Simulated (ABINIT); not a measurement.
## HfO₂: geometry relaxation (part 1 of 2)

System: HfO₂ (Fm-3m, 3 atoms in the cell).
Method: Kohn-Sham DFT of a periodic cell, PBE, JTH PAW PBE v2.0 (ABINIT 10.8.3).

The structure derives from an entry of the Crystallography Open Database. The run did not end well.

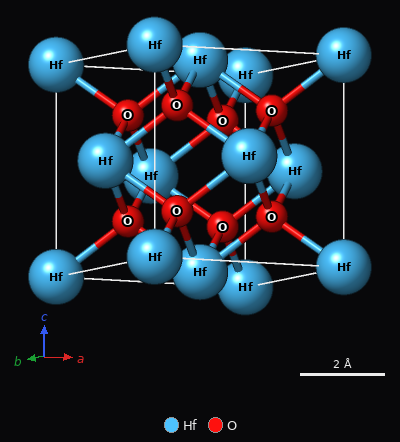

Figure 1. The structure as given in the input (ball-and-stick view of the cell 4 times as large as that of the calculation, set on its symmetry axes, seen at an oblique angle). An atom can appear more than once, as a periodic image.

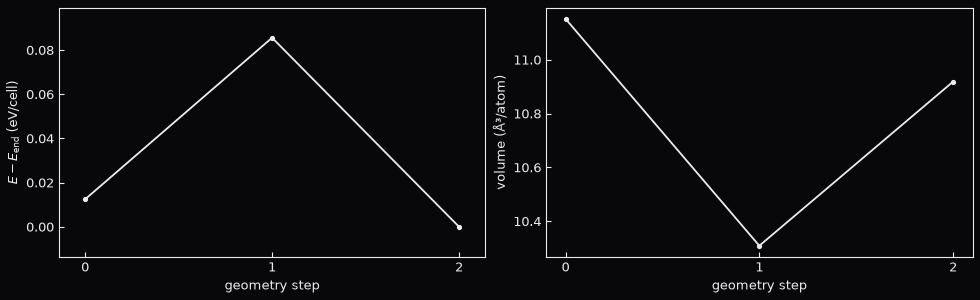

Figure 2. Progress of the relaxation, step by step (steps are counted from 0).

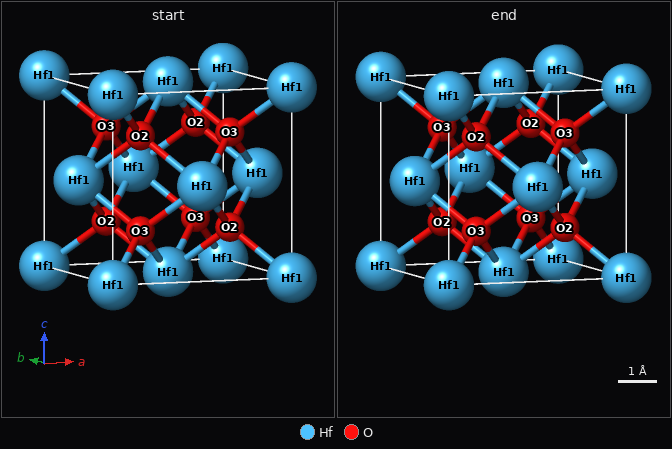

Figure 3. Before (left) and after (right) the relaxation, at one scale (ball-and-stick view of the cell 4 times as large as that of the calculation, set on its symmetry axes, seen slightly off an axis). The run failed before the relaxation converged. No atom moves by more than 0.005 Å relative to the cell. The volume changes by −2.1 %, with a = b = c 5.115 → 5.079 Å (−0.7 %). Distances before and after: Hf1–O2 2.215 → 2.199 Å. The space group stays Fm-3m (No. 225). The energy falls by 12.5 meV per cell of the calculation in 2 geometry steps. All forces vanish by symmetry, so only the cell relaxes. (Atoms are counted from 1 in the order of the input.)

The input that produced these results follows, with the program's output.

The input:
```
pp_dirpath "./"
pseudos "Hf.GGA_PBE-JTH.xml, O.GGA_PBE-JTH.xml"

acell 6.8348581746 6.8348581746 6.8348581746
rprim
     0.0000000000     0.7071067812     0.7071067812
     0.7071067812     0.0000000000     0.7071067812
     0.7071067812     0.7071067812     0.0000000000
ntypat 2
znucl 72 8
natom 3
typat 1 2 2
xred
     0.0000000000     0.0000000000     0.0000000000
     0.7500000000     0.7500000000     0.7500000000
     0.2500000000     0.2500000000     0.2500000000
chkprim 0
chksymtnons 0
tolsym 1.0e-6

ecut 23.0
pawecutdg 45.0
pawxcdev 0

kptopt 1
ngkpt 9 9 9
nshiftk 1
shiftk 0.0 0.0 0.0

ixc 11

nband 16
occopt 3
tsmear 0.00183747

nstep 100
tolvrs 1.0e-9

iomode 3
prtwf 0
prtden 0
prteig 0
prtebands 0
enunit 1

ionmov 22
ntime 60
tolmxf 5.0e-5
optcell 2
dilatmx 1.08
ecutsm 0.5
strtarget 3*-6.797862e-04 3*0.0
```

Command:
```bash
abinit run.abi > log 2>&1
```

The program's output:
```
.Version 10.8.3 of ABINIT
 Symmetries : space group Fm -3 m (#225); Bravais cF (face-center cubic)
================================================================================
 Values of the parameters that define the memory need of the present run
     intxc =       0    ionmov =      22      iscf =      17    lmnmax =      18
     lnmax =       6     mgfft =      32  mpssoang =       3    mqgrid =    3001
     natom =       3  nloc_mem =       2    nspden =       1   nspinor =       1
    nsppol =       1      nsym =      48    n1xccc =       1    ntypat =       2
    occopt =       3   xclevel =       2
       mpw =        1516          nfft =       32768          nkpt =          35
 PAW method is used; the additional fine FFT grid is defined by:
   mgfftf=        48    nfftf =    110592
================================================================================
================================================================================

--------------------------------------------------------------------------------
------------- Echo of variables that govern the present computation ------------
--------------------------------------------------------------------------------
 -outvars: echo values of preprocessed input variables --------
            acell      6.8348581746E+00  6.8348581746E+00  6.8348581746E+00 Bohr
              amu      1.78490000E+02  1.59994000E+01
          chkprim           0
      chksymtnons           0
          dilatmx      1.08000000E+00
             ecut      2.30000000E+01 Hartree
           ecutsm      5.00000000E-01 Hartree
           enunit           1
           ionmov          22
              ixc          11
         kptrlatt        9    0    0      0    9    0      0    0    9
          kptrlen      6.15137236E+01
            natom           3
            nband          16
            ngfft          32      32      32
          ngfftdg          48      48      48
             nkpt          35
            nstep         100
             nsym          48
            ntime          60
           ntypat           2
           occopt           3
          optcell           2
        pawecutdg      4.50000000E+01 Hartree
         pawxcdev           0
           prtden           0
        prtebands           0
           prteig           0
            prtwf           0
            rprim      0.0000000000E+00  7.0710678120E-01  7.0710678120E-01
                       7.0710678120E-01  0.0000000000E+00  7.0710678120E-01
                       7.0710678120E-01  7.0710678120E-01  0.0000000000E+00
          spgroup         225
        strtarget     -6.79786200E-04 -6.79786200E-04 -6.79786200E-04
                       0.00000000E+00  0.00000000E+00  0.00000000E+00
           tolsym      1.00000000E-06
           tolvrs      1.00000000E-09
           tsmear      1.83747000E-03 Hartree
            typat      1  2  2
           useylm           1
           xangst      0.0000000000E+00  0.0000000000E+00  0.0000000000E+00
                       3.8362499975E+00  3.8362499975E+00  3.8362499975E+00
                       1.2787499992E+00  1.2787499992E+00  1.2787499992E+00
            xcart      0.0000000000E+00  0.0000000000E+00  0.0000000000E+00
                       7.2494618457E+00  7.2494618457E+00  7.2494618457E+00
                       2.4164872819E+00  2.4164872819E+00  2.4164872819E+00
             xred      0.0000000000E+00  0.0000000000E+00  0.0000000000E+00
                       7.5000000000E-01  7.5000000000E-01  7.5000000000E-01
                       2.5000000000E-01  2.5000000000E-01  2.5000000000E-01
            znucl       72.00000    8.00000

================================================================================

 chkinp: Checking input parameters for consistency.

================================================================================
== DATASET  1 ==================================================================

--- !DatasetInfo
iteration_state: {dtset: 1, }
dimensions: {natom: 3, nkpt: 35, mband: 16, nsppol: 1, nspinor: 1, nspden: 1, mpw: 1516, }
cutoff_energies: {ecut:  23.0, pawecutdg:  45.0, }
electrons: {nelect:   2.40000000E+01, charge:   0.00000000E+00, occopt:   3.00000000E+00, tsmear:   1.83747000E-03, }
meta: {optdriver: 0, ionmov: 22, optcell: 2, iscf: 17, paral_kgb: 0, }
...

 Exchange-correlation functional for the present dataset will be:
  GGA: Perdew-Burke-Ernzerhof functional - ixc=11
  J.P.Perdew, K.Burke, M.Ernzerhof, PRL 77, 3865 (1996)

 Real(R)+Recip(G) space primitive vectors, cartesian coordinates (Bohr,Bohr^-1):
 R(1)=  0.0000000  4.8329746  4.8329746  G(1)= -0.1034560  0.1034560  0.1034560
 R(2)=  4.8329746  0.0000000  4.8329746  G(2)=  0.1034560 -0.1034560  0.1034560
 R(3)=  4.8329746  4.8329746  0.0000000  G(3)=  0.1034560  0.1034560 -0.1034560
 Unit cell volume ucvol=  2.2577379E+02 bohr^3
 Angles (23,13,12)=  6.00000000E+01  6.00000000E+01  6.00000000E+01 degrees

 Coarse grid specifications (used for wave-functions):

 getcut: wavevector=  0.0000  0.0000  0.0000  ngfft=  32  32  32
         ecut(hartree)=     26.827   => boxcut(ratio)=   2.00802

 Fine grid specifications (used for densities):

 getcut: wavevector=  0.0000  0.0000  0.0000  ngfft=  48  48  48
         ecut(hartree)=     52.488   => boxcut(ratio)=   2.15336

--- Pseudopotential description ------------------------------------------------
- pspini: atom type   1  psp file is ./Hf.GGA_PBE-JTH.xml
 Pseudopotential format is: paw10
 basis_size (lnmax)=  6 (lmn_size= 18), orbitals=   0   0   1   1   2   2
 Spheres core radius: rc_sph= 2.41119446
 Shapefunction is SIN type: shapef(r)=[sin(pi*r/rshp)/(pi*r/rshp)]**2
 Radius for shape functions =  2.41119446
 Compensation charge density is not taken into account in XC energy/potential

- pspini: atom type   2  psp file is ./O.GGA_PBE-JTH.xml
 Pseudopotential format is: paw10
 basis_size (lnmax)=  4 (lmn_size=  8), orbitals=   0   0   1   1
 Spheres core radius: rc_sph= 1.41465230
 Shapefunction is SIN type: shapef(r)=[sin(pi*r/rshp)/(pi*r/rshp)]**2
 Radius for shape functions =  1.20231231
 Compensation charge density is not taken into account in XC energy/potential

   2.44829958E+03                                ecore*ucvol(ha*bohr**3)
--------------------------------------------------------------------------------

================================================================================

=== [ionmov=22] Limited-memory Broyden-Fletcher-Goldfarb-Shanno method
================================================================================

--- Iteration: ( 1/60) Internal Cycle: (1/1)
--------------------------------------------------------------------------------

---SELF-CONSISTENT-FIELD CONVERGENCE--------------------------------------------

--- !BeginCycle
iteration_state: {dtset: 1, itime: 1, icycle: 1, }
solver: {iscf: 17, nstep: 100, nline: 4, wfoptalg: 10, }
tolerances: {tolvrs: 1.00E-09, }
...

     iter   Etot(hartree)      deltaE(h)  residm     nres2
 ETOT  1  -81.254718251977    -8.125E+01 2.633E+00 3.888E+01
 ETOT  2  -82.568201466255    -1.313E+00 4.930E-02 7.573E+00
 ETOT  3  -82.559391189767     8.810E-03 1.417E-02 2.157E+00
 ETOT  4  -82.558931321352     4.599E-04 6.154E-03 1.524E-01
 ETOT  5  -82.559036543542    -1.052E-04 5.095E-03 3.267E-02
 ETOT  6  -82.559122697201    -8.615E-05 3.443E-03 4.357E-02
 ETOT  7  -82.559065670524     5.703E-05 3.477E-03 7.186E-04
 ETOT  8  -82.559072380669    -6.710E-06 2.170E-03 2.943E-04
 ETOT  9  -82.559072604533    -2.239E-07 1.874E-03 2.709E-04
 ETOT 10  -82.559072192709     4.118E-07 8.749E-04 2.453E-06
 ETOT 11  -82.559072227235    -3.453E-08 6.635E-04 1.205E-06
 ETOT 12  -82.559072226734     5.008E-10 6.313E-04 4.718E-07
 ETOT 13  -82.559072226358     3.757E-10 7.944E-04 2.631E-08
 ETOT 14  -82.559072226334     2.427E-11 6.709E-04 5.726E-10

 At SCF step   14       nres2   =  5.73E-10 < tolvrs=  1.00E-09 =>converged.

 Cartesian components of stress tensor (hartree/bohr^3)
  sigma(1 1)=  1.82219415E-04  sigma(3 2)=  0.00000000E+00
  sigma(2 2)=  1.82219415E-04  sigma(3 1)=  0.00000000E+00
  sigma(3 3)=  1.82219415E-04  sigma(2 1)=  0.00000000E+00

--- !ResultsGS
iteration_state: {dtset: 1, itime: 1, icycle: 1, }
comment   : Summary of ground state results
lattice_vectors:
- [  0.0000000,   4.8329746,   4.8329746, ]
- [  4.8329746,   0.0000000,   4.8329746, ]
- [  4.8329746,   4.8329746,   0.0000000, ]
lattice_lengths: [   6.83486,    6.83486,    6.83486, ]
lattice_angles: [ 60.000,  60.000,  60.000, ] # degrees, (23, 13, 12)
lattice_volume:   2.2577379E+02
convergence: {deltae:  2.427E-11, res2:  5.726E-10, residm:  6.709E-04, diffor: null, }
etotal    :  -8.25590722E+01
entropy   :   0.00000000E+00
fermie    :   8.37841179E-02
cartesian_stress_tensor: # hartree/bohr^3
- [  1.82219415E-04,   0.00000000E+00,   0.00000000E+00, ]
- [  0.00000000E+00,   1.82219415E-04,   0.00000000E+00, ]
- [  0.00000000E+00,   0.00000000E+00,   1.82219415E-04, ]
pressure_GPa:  -5.3611E+00
xred      :
- [  0.0000E+00,   0.0000E+00,   0.0000E+00, Hf]
- [  7.5000E-01,   7.5000E-01,   7.5000E-01,  O]
- [  2.5000E-01,   2.5000E-01,   2.5000E-01,  O]
cartesian_forces: # hartree/bohr
- [ -2.90177275E-31,  -2.90177275E-31,   8.70531824E-31, ]
- [  1.45088637E-31,   1.45088637E-31,  -4.35265912E-31, ]
- [  1.45088637E-31,   1.45088637E-31,  -4.35265912E-31, ]
force_length_stats: {min:   4.81204571E-31, max:   9.62409142E-31, mean:   6.41606095E-31, }
...

 Integrated electronic density in atomic spheres:
 ------------------------------------------------
 Atom  Sphere_radius  Integrated_density
    1        2.41119          9.34469697
    2        1.41465          4.60140681
    3        1.41465          4.60140681

---OUTPUT-----------------------------------------------------------------------
```
